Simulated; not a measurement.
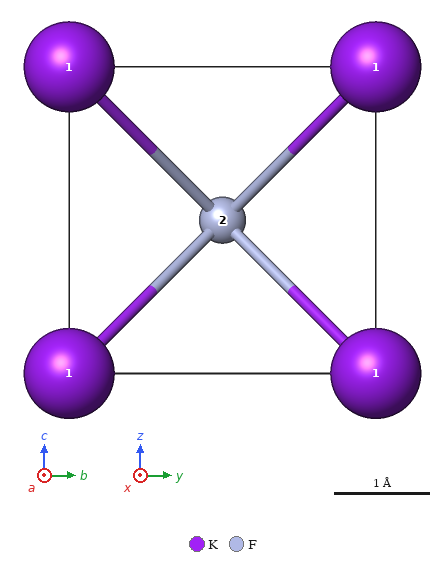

Solid KF (Pm-3m): the cell is strained equally along x and y and separately along z, with the atoms kept at their fractional coordinates. x, y and z are the Cartesian axes of the input. The picture shows the reference cell. The picture is a ball-and-stick view of the cell of the calculation, seen along the a axis.

The calculation used an electronic-structure code, DFT LDA, scalar-relativistic, plane waves, PAW. Settings: plane-wave cutoff 420 eV; k-point mesh 8 × 8 × 8; occupations gaussian; smearing width 0.05 eV; no spin polarisation. Energies (free energies at the smearing named) are counted from the cell as listed in its source, which wasn't relaxed.

```
K F
1.0
     3.25895    0.00000    0.00000
     0.00000    3.25895    0.00000
     0.00000    0.00000    3.25895
K F
1 1
Direct
  0.00000 0.00000 0.00000
  0.50000 0.50000 0.50000
```

### Give the energy at each point on a grid with rows −0.030, −0.015, 0.000, 0.015, 0.030 and columns −0.030, −0.015, 0.000, 0.015, 0.030 (strain along x and y; strain along z).

Rows: strain along x and y; columns: strain along z; values in meV/atom.

```tsv
	−0.030	−0.015	0.000	0.015	0.030
−0.030	−43.8	−37.7	−29.5	−19.3	−7.3
−0.015	−31.4	−25.1	−16.7	−6.5	5.6
0.000	−14.8	−8.3	0.0	10.3	22.2
0.015	5.7	12.1	20.4	30.4	42.2
0.030	29.6	35.8	43.9	53.7	65.1
```

In pairs of (strain along x and y; strain along z): the lowest computed point lies at (−0.030, −0.030) (−43.8 meV/atom), the highest at (0.030, 0.030) (65.1 meV/atom). It lies on the edge of the grid, so the true minimum may be outside the range scanned. The pressure runs from −7.1 GPa at (0.030, 0.030) to −3.3 GPa at (−0.030, −0.030).

Timing: 25 of the runs behind this (LDA single point; inputs of 2 atoms) took 1.1 to 2.8 s of wall time each (median 1.9 s), on one thread (processor not recorded). Launch command: `dft run input.yaml --threads 1 --pin off --max-ram 1228MiB --backend cpu --events-out ev --progress --plain --runs-dir out`. The program was a development build.
